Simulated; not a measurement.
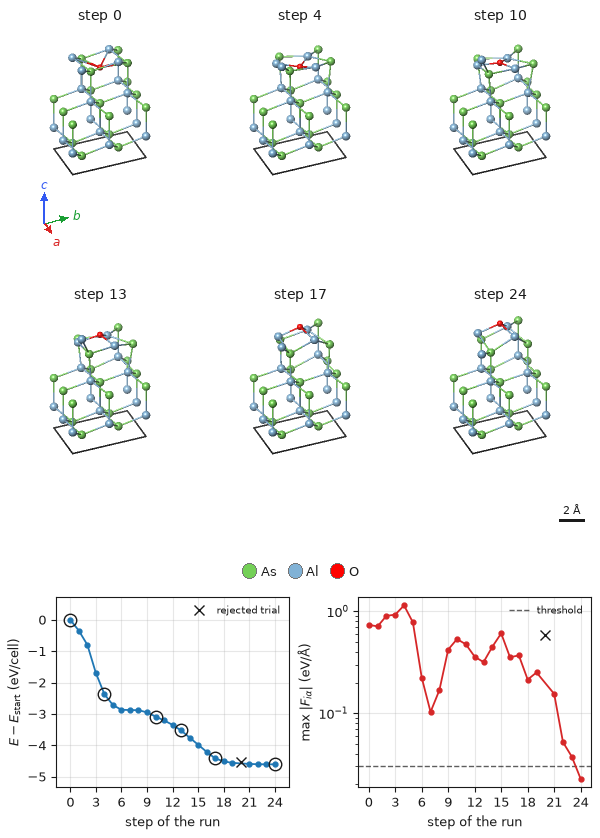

Frames of a constrained relaxation of a slab of composition Al₁₂As₁₂O (cut from the F-43m phase), marked on the history of the run. The picture is a ball-and-stick view of the cell of the calculation, outlined in the plane, without the vacuum (origin shifted), seen slightly off an axis.

Case: O put at a hollow Al-As site. The slab is the (1 1 1) face of AlAs with O on it. 12 atoms are held fixed.

Computed with DFT PBE+D3(BJ), scalar-relativistic, plane waves, PAW. (plane-wave cutoff 420 eV; k-point mesh 6 × 6 × 1; occupations gaussian; smearing width 0.05 eV; collinear spin; dipole correction; atoms relaxed in a fixed cell; force threshold 0.03 eV/Å; at most 70 steps)

**Describe the path.**

The O atom moves most: 1.96 Å along the normal (+c). Largest moves by element: O 1.96 Å, As 0.75 Å, Al 0.53 Å. The lattice vectors keep their values. Among the contacts that change: As–O 2.327 → 2.984 Å, Al–O 2.504 → 1.990 Å, Al–As 2.570 → 3.004 Å, Al–As 2.416 → 2.781 Å. Among the angles between lasting bonds that change: Al–As–Al 112.0° → 83.2°, Al–As–Al 106.9° → 117.7°, As–Al–As 112.0° → 104.2°. Over 23 accepted moves (24 points after the start) the energy falls by 4.606 eV per cell of the calculation. The largest force component left free by the constraints goes from 0.74 to 0.023 eV/Å. The line search rejected the trial step at point 20 of the run, counted from 0. The run may lie on a higher electronic state than the lowest, so the end point isn't shown to be the ground-state structure. Cost: 60 min on 4 threads of Arm Neoverse V2, with other jobs on the host, peak memory 7.4 GiB. From step 0 to 4: Al atoms move most (0.62 Å), energy −2.369 eV per cell of the calculation. From step 4 to 10: an Al atom moves most (0.59 Å), energy −0.713 eV per cell of the calculation. From step 10 to 13: the O atom moves most (0.59 Å), energy −0.444 eV per cell of the calculation. From step 13 to 17: Al and O atoms move most (0.68 Å), energy −0.889 eV per cell of the calculation. From step 17 to 24: an Al atom moves most (0.60 Å), energy −0.190 eV per cell of the calculation.

Limits of the set-up: the periodic images lie only 8.0 Å apart, so the values are limited by the cell's size.
